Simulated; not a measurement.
# Te: a changed input and its effect

System: Te (3 atoms in the cell).
Method of the first run: DFT PBEsol, scalar-relativistic, plane waves, PAW, no spin polarisation.

The structure derives from a Materials Project entry. Text and figures count atoms from 1; the logs count them from 0 in places.

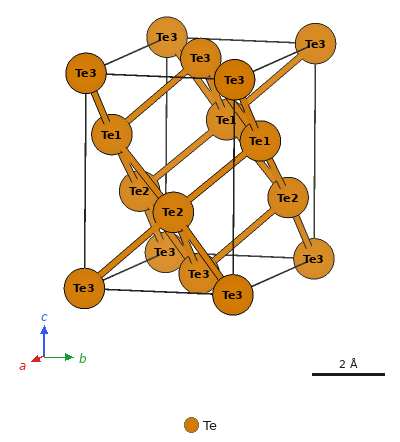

**Figure 1.** The input geometry (ball-and-stick view of the cell 2 times as large as that of the calculation, set on its symmetry axes, seen slightly off an axis; atoms are numbered from 1 in the order of the input).

**Input file, the first run**
```yaml
crystal:
  lattice:
    - [3.8050846766, -2.1707157632, -0.0190632442]
    - [3.8050846766, 2.1707157632, -0.0190632442]
    - [-0.123736282, 0.0, 6.0457045334]
  atoms:
    - { symbol: Te, position: [0.6745229834, 0.6745229834, 0.6606309029] }
    - { symbol: Te, position: [0.3254770166, 0.3254770166, 0.3393690971] }
    - { symbol: Te, position: [0.0, 0.0, 0.0] }
basis:
  ecutwfc: 420
kpoints:
  mp_grid: { grid: [12, 12, 8] }
hamiltonian:
  xc: pbesol
scf:
  occupations: { method: gaussian, width: 0.1 }
output:
  forces: true
  stress: true
  eigenvalues: true
```

Launched with:
```bash
dft run input.yaml --threads 1 --pin off --max-ram 1331MiB --backend cpu --events-out ev --progress --plain --runs-dir out
```

Hardware: 1 thread of an x86-64 CPU, shared host.

**Output, shortened to warnings, some set-up lines, iterations and results (the first run)**
```
Basis set: ecut = 420 eV, 1973 PW (Γ), exchange–correlation on 60×60×90 points (8 copies of the dense FFT grid, shifted against one another)
Symmetry: 4 space group operations
k-points: 320 of 1152
Initial density: superposition of atomic densities (neutral atoms: chi_scale 0, normalization atom), corrected by the library's trained network
[...]
SCF iter   1: F=—  HF=-20704.384316 eV  |F-HF|=—  |Δ(HF+E_count)|=         —  Δρ=1.96e-3  dr2=3.65e-3  ethr=1.77e-3  ⟨swp⟩=6.9  Hψ=41009  notcnv=0
SCF iter   2: F=—  HF=-20704.380775 eV  |F-HF|=—  |Δ(HF+E_count)|=   3.54e-3  Δρ=7.29e-4  dr2=1.12e-3  ethr=7.61e-6  ⟨swp⟩=2.3  Hψ=19524  notcnv=0
SCF iter   3: F=—  HF=-20704.380476 eV  |F-HF|=—  |Δ(HF+E_count)|=   2.99e-4  Δρ=2.30e-4  dr2=8.19e-5  ethr=2.32e-6  ⟨swp⟩=2.0  Hψ=16776  notcnv=0
SCF iter   4: F=—  HF=-20704.380456 eV  |F-HF|=—  |Δ(HF+E_count)|=   2.02e-5  Δρ=4.66e-5  dr2=2.39e-6  ethr=1.71e-7  ⟨swp⟩=2.0  Hψ=16804  notcnv=0
SCF iter   5: F=—  HF=-20704.380455 eV  |F-HF|=—  |Δ(HF+E_count)|=   4.82e-7  Δρ=1.09e-5  dr2=1.11e-7  ethr=4.97e-9  ⟨swp⟩=2.0  Hψ=16815  notcnv=0
SCF iter   6: F=-20704.380455 eV  HF=-20704.380455 eV  |F-HF|=2.34e-9  |Δ(HF+E_count)|=   3.76e-8  Δρ=2.53e-6  dr2=6.05e-9  ethr=2.08e-10  ⟨swp⟩=8.1  Hψ=40249  notcnv=0
SCF 1 converged in 6 iterations: F = -20704.380455 eV  dr2 = 6.05e-9
SCF converged after 6 iterations
Free energy (F): -20704.380455 eV
Harris-Foulkes:  -20704.380455 eV  (|F-HF|=2.34e-9)
Internal energy: -20704.373835 eV  (E = F + TS)
E sigma→0 (E₀):  -20704.377145 eV
Entropy (-TS):   -0.006620 eV (-2.207 meV/atom)
Fermi energy:    8.897709 eV
--- Per-component energies (eV) ---
  E_band       = -789.659493
  E_kinetic    = 539.174749
  E_local      = -3681.286388  (includes V_loc(G=0)·N_el)
  E_nonlocal   = -924.604229
  E_hartree    = 2363.113285
  E_xc         = -368.831193
  E_vxc        = -310.681851  (∫ρ·V_xc dr)
  E_paw        = -13752.660497  (= ΣΔE_a)
  E_vpaw       = -1138.488123  (= ΣTr[D̂ρ^β])
  E_aug_tail   = -0.000548  (compensation charges beyond the density's cutoff)
  E_ewald      = -4880.403458
  E_core_change = 1.124446  (= ΣΔE_core)
  E_smearing   = -0.006620  (= −TS)
  E_closure    = -0.000000  (closes the sum)
  Σ components = -20704.380455   (vs F -20704.380455, Δ=0.00e0)
--- Forces (eV/Å), atoms counted from 1 ---
  atom   1  Te     0.15174452     0.00000000     0.05534273
  atom   2  Te    -0.15174452     0.00000000    -0.05534273
  atom   3  Te     0.00000000     0.00000000     0.00000000
  max |Σ_I F_I| component: 2.78e-17 eV/Å
--- Stress (GPa, compression-positive) ---
       -2.935535       0.000000       0.521540
        0.000000      -3.200027       0.000000
        0.521540       0.000000      -4.356343
  P = ⅓ Tr σ = -3.4973 GPa (-34.973 kbar)
```

For the second run the input was changed thus:
```diff
-    - [3.8050846766, -2.1707157632, -0.0190632442]
-    - [3.8050846766, 2.1707157632, -0.0190632442]
-    - [-0.123736282, 0.0, 6.0457045334]
+    - [3.7521354651, -2.1098786656, 0.0]
+    - [3.7521354651, 2.1098786656, 0.0]
+    - [-0.0926087182, 0.0, 5.8694771958]
-    - { symbol: Te, position: [0.6745229834, 0.6745229834, 0.6606309029] }
-    - { symbol: Te, position: [0.3254770166, 0.3254770166, 0.3393690971] }
+    - { symbol: Te, position: [0.69055339, 0.69055339, 0.66119051] }
+    - { symbol: Te, position: [0.30944661, 0.30944661, 0.33880949] }
-  xc: pbesol
+  xc: pbe
```

How does the second run compare with the first run?

The total energies belong to different methods, so their difference says nothing on which is more stable or more accurate. The pressure goes from −3.50 to 3.74 GPa. The largest force goes from 0.162 to 0.279 eV/Å. The volume per atom goes from 33.29 to 30.98 Å³. The functional changes from PBEsol to PBE. The number of SCF iterations is the same. The plane waves at Γ go from 1973 to 1807.

**Output, shortened to warnings, some set-up lines, iterations and results (the second run)**
```
Basis set: ecut = 420 eV, 1807 PW (Γ), exchange–correlation on 60×60×80 points (8 copies of the dense FFT grid, shifted against one another)
Symmetry: 4 space group operations
k-points: 320 of 1152
Initial density: superposition of atomic densities (neutral atoms: chi_scale 0, normalization atom), corrected by the library's trained network
[...]
SCF iter   1: F=—  HF=-20939.679180 eV  |F-HF|=—  |Δ(HF+E_count)|=         —  Δρ=2.06e-3  dr2=4.81e-3  ethr=1.77e-3  ⟨swp⟩=7.2  Hψ=42014  notcnv=0
SCF iter   2: F=—  HF=-20939.677131 eV  |F-HF|=—  |Δ(HF+E_count)|=   2.05e-3  Δρ=1.40e-3  dr2=2.99e-3  ethr=1.00e-5  ⟨swp⟩=2.0  Hψ=19670  notcnv=0
SCF iter   3: F=—  HF=-20939.676045 eV  |F-HF|=—  |Δ(HF+E_count)|=   1.09e-3  Δρ=3.04e-4  dr2=1.17e-4  ethr=6.23e-6  ⟨swp⟩=2.0  Hψ=16752  notcnv=0
SCF iter   4: F=—  HF=-20939.676023 eV  |F-HF|=—  |Δ(HF+E_count)|=   2.16e-5  Δρ=6.72e-5  dr2=9.25e-6  ethr=2.44e-7  ⟨swp⟩=2.0  Hψ=16771  notcnv=0
SCF iter   5: F=—  HF=-20939.676033 eV  |F-HF|=—  |Δ(HF+E_count)|=   9.40e-6  Δρ=2.59e-5  dr2=9.10e-7  ethr=1.93e-8  ⟨swp⟩=2.0  Hψ=16756  notcnv=0
SCF iter   6: F=-20939.676033 eV  HF=-20939.676033 eV  |F-HF|=3.82e-8  |Δ(HF+E_count)|=   2.03e-8  Δρ=6.56e-6  dr2=2.44e-8  ethr=2.08e-10  ⟨swp⟩=7.0  Hψ=47688  notcnv=0
SCF 1 converged in 6 iterations: F = -20939.676033 eV  dr2 = 2.44e-8
SCF converged after 6 iterations
Free energy (F): -20939.676033 eV
Harris-Foulkes:  -20939.676033 eV  (|F-HF|=3.82e-8)
Internal energy: -20939.672914 eV  (E = F + TS)
E sigma→0 (E₀):  -20939.674473 eV
Entropy (-TS):   -0.003119 eV (-1.040 meV/atom)
Fermi energy:    10.257333 eV
--- Per-component energies (eV) ---
  E_band       = -737.423839
  E_kinetic    = 542.075555
  E_local      = -3506.402790  (includes V_loc(G=0)·N_el)
  E_nonlocal   = -931.421616
  E_hartree    = 2304.421661
  E_xc         = -373.427891
  E_vxc        = -313.027051  (∫ρ·V_xc dr)
  E_paw        = -13985.561338  (= ΣΔE_a)
  E_vpaw       = -1137.488082  (= ΣTr[D̂ρ^β])
  E_aug_tail   = -0.000545  (compensation charges beyond the density's cutoff)
  E_ewald      = -4989.355948
  E_smearing   = -0.003119  (= −TS)
  E_closure    = 0.000000  (closes the sum)
  Σ components = -20939.676033   (vs F -20939.676033, Δ=0.00e0)
--- Forces (eV/Å), atoms counted from 1 ---
  atom   1  Te    -0.25898221     0.00000000     0.10507184
  atom   2  Te     0.25898221     0.00000000    -0.10507184
  atom   3  Te     0.00000000     0.00000000     0.00000000
  max |Σ_I F_I| component: 0.00e0 eV/Å
--- Stress (GPa, compression-positive) ---
        3.204693       0.000000      -0.027134
        0.000000       3.689970       0.000000
       -0.027134       0.000000       4.314084
  P = ⅓ Tr σ = 3.7362 GPa (37.362 kbar)
```

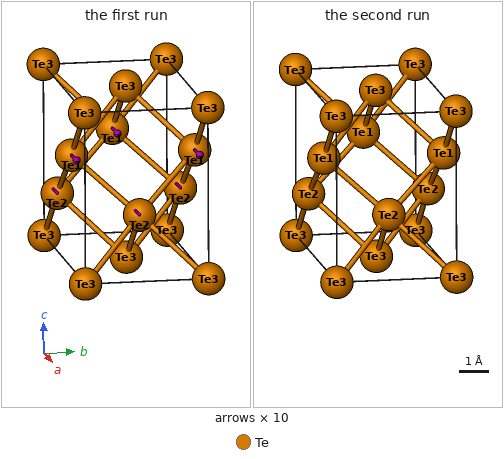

**Figure 2.** The two input geometries at one scale (ball-and-stick view of the cell 2 times as large as that of the calculation, set on its symmetry axes, seen slightly off an axis). The pink arrows on the first give the shifts of the atoms relative to the cell, with their mean removed, magnified 10 times. The largest moves relative to the cell, 0.12 Å, are those of Te1 and Te2. (The mean shift of all atoms is removed.) The volume changes by −6.9 %, with a 7.610 → 7.504 Å (−1.4 %), b 4.341 → 4.220 Å (−2.8 %), c 6.047 → 5.870 Å (−2.9 %), β 91.5° → 90.9°. Among the contacts that change: Te1–Te2 3.150 → 2.980 Å, Te1–Te3 3.176 → 3.034 Å.

**The two runs side by side**

| quantity | the first run | the second run |
| --- | --- | --- |
| outcome | converged | converged |
| free energy per atom (eV) | −6901.4602 | −6979.8920 |
| energy per atom, smearing taken to zero (eV) | −6901.4590 | −6979.8915 |
| gap on the mesh (eV) | 0.00 | 0.00 |
| pressure (GPa) | −3.50 | 3.74 |
| volume per atom (Å³) | 33.29 | 30.98 |
| largest force (eV/Å) | 0.162 | 0.279 |
| SCF iterations | 6 | 6 |
| irreducible k-points | 320 | 320 |
| plane waves at Γ | 1973 | 1807 |
| wall time (shared host) | 17 s | 16 s |
